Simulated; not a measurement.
Here is a crystal structure:

```cif
data_structure
_symmetry_space_group_name_H-M 'P 1'
_symmetry_Int_Tables_number 1
_cell_length_a 3.6015
_cell_length_b 3.6015
_cell_length_c 10.1562
_cell_angle_alpha 90.000
_cell_angle_beta 90.000
_cell_angle_gamma 90.000
_cell_volume 131.73
loop_
_atom_site_label
_atom_site_type_symbol
_atom_site_fract_x
_atom_site_fract_y
_atom_site_fract_z
_atom_site_occupancy
Zr1 Zr 0.00000 0.00000 0.97889 1
Zr2 Zr 0.00000 0.00000 0.46412 1
Zr3 Zr 0.50000 0.50000 0.20673 1
Zr4 Zr 0.50000 0.50000 0.72150 1
O1 O 0.00000 0.50000 0.05064 1
O2 O 0.00000 0.50000 0.56541 1
O3 O 0.00000 0.50000 0.30803 1
O4 O 0.00000 0.50000 0.82279 1
O5 O 0.50000 0.00000 0.10544 1
O6 O 0.50000 0.00000 0.62021 1
O7 O 0.50000 0.00000 0.36282 1
O8 O 0.50000 0.00000 0.87759 1
```

What does this file describe?

The stoichiometry is ZrO2. Space group Pmm2 (No. 25), lattice primitive orthorhombic. Atoms per cell: 12 (4 Zr, 8 O). About every Zr there are eight O at 1.94 to 2.40 Å. Each O atom is coordinated by four Zr at 1.94 to 2.40 Å. Some metal-metal contacts may not be counted. The bonds build a three-dimensional framework.

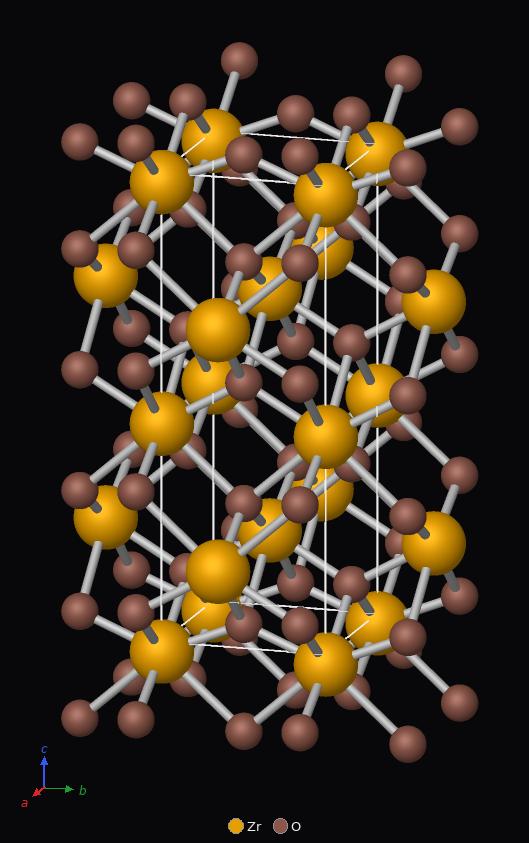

Structure drawing (ball-and-stick), viewed slightly off an axis. Thin lines show the conventional unit cell, with boundary atoms drawn in all their periodic places. Bonded atoms from the next cells complete the picture. Colours: zirconium orange, oxygen brown.

Starting structure: a structure as deposited in the Crystallography Open Database. The crystal was then opened or pressed together across a cut. It went into a calculation with the program.

At this level of theory the run's own cell isn't at rest (compressed, at 9 GPa and forces up to 5.5 eV/Å), so its distances can differ from those at equilibrium, the more so the softer the solid.

Time and hardware: the r2SCAN single point behind this (12 atoms in its input) needed 26 s on 2 threads of Arm Neoverse V2, with a peak memory of 0.66 GiB. Command: `dft run input.yaml --threads 2 --pin off --max-ram 5120MiB --backend cpu --events-out ev --progress --plain --runs-dir out`. The host was shared with other jobs. The program was a development build.
